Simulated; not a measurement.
System: LiNbO₂, space group P6_3/mmc (No. 194).

Input file:
```
crystal:
  lattice:
    - [2.892126828, 0.0, 0.0]
    - [-1.446063414, 2.504655304, 0.0]
    - [0.0, 0.0, 10.3930263406]
  atoms:
    - { symbol: Li, position: [0.0, 0.0, 0.0] }
    - { symbol: Li, position: [0.0, 0.0, 0.5] }
    - { symbol: Nb, position: [0.3333333333, 0.6666666667, 0.75] }
    - { symbol: Nb, position: [0.6666666667, 0.3333333333, 0.25] }
    - { symbol: O, position: [0.3333333333, 0.6666666667, 0.123384557] }
    - { symbol: O, position: [0.3333333333, 0.6666666667, 0.376615443] }
    - { symbol: O, position: [0.6666666667, 0.3333333333, 0.623384557] }
    - { symbol: O, position: [0.6666666667, 0.3333333333, 0.876615443] }
kpoints:
  mp_grid: { grid: [9, 9, 2] }
hamiltonian:
  xc: pbesol
scf:
  occupations: { method: fixed }
phonons:
  method: dfpt
  dielectric: true
  qpoints: [[0, 0, 0]]
  rigid_motions: translations
```

Launched with:
```bash
dft run input.yaml --threads 4 --pin off --max-ram 7372MiB --backend cpu --events-out ev --progress --plain --runs-dir out
```

Computed with an electronic-structure code: perturbation theory at the zone centre of a relaxed insulator, optical modes (intensities summed over a level), dielectric tensors and Born charges, a negative frequency is imaginary, spin-unpolarised plane waves. Level: PBEsol.

periodic directions 3; potentials PAW; wave cutoff 420 eV; k mesh 9×9×2.

Describe the result: the infrared spectrum of the zone-centre phonons.

The strongest infrared line is at 451.1 cm⁻¹, followed by 406.7 (57 % of it), 226.7 (26 % of it) and 626.9 (15 % of it).

```tsv
frequency (cm⁻¹)	degeneracy	infrared ((debye/Å)²/amu)
69.8	2	0
142.1	1	0
217.8	2	0
226.7	2	12.5
406.7	1	27.9
415.8	2	0
419.9	2	0
451.1	2	48.8
454.0	2	0
493.3	1	0
626.9	1	7.25
630.5	1	0
675.7	1	0
704.0	1	0
```

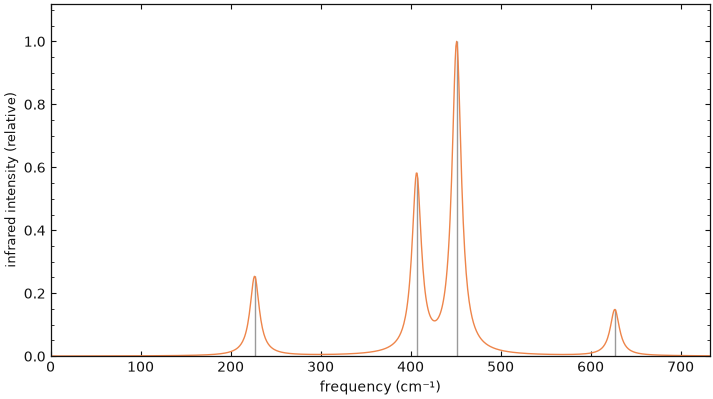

Lines are broadened by Lorentzians of 13 cm⁻¹ full width; the spectrum is scaled to its strongest line. These are zero-field (TO) frequencies; inactive modes don't show.

Limits of the calculation: response not fully shown to be converged on the k mesh.

Time and hardware: the PBEsol phonon run behind this took 52 s of wall time on 4 threads of Intel Xeon 6975P-C (Granite Rapids), with a peak memory of 0.98 GiB. The host was shared, and the program was a development build.
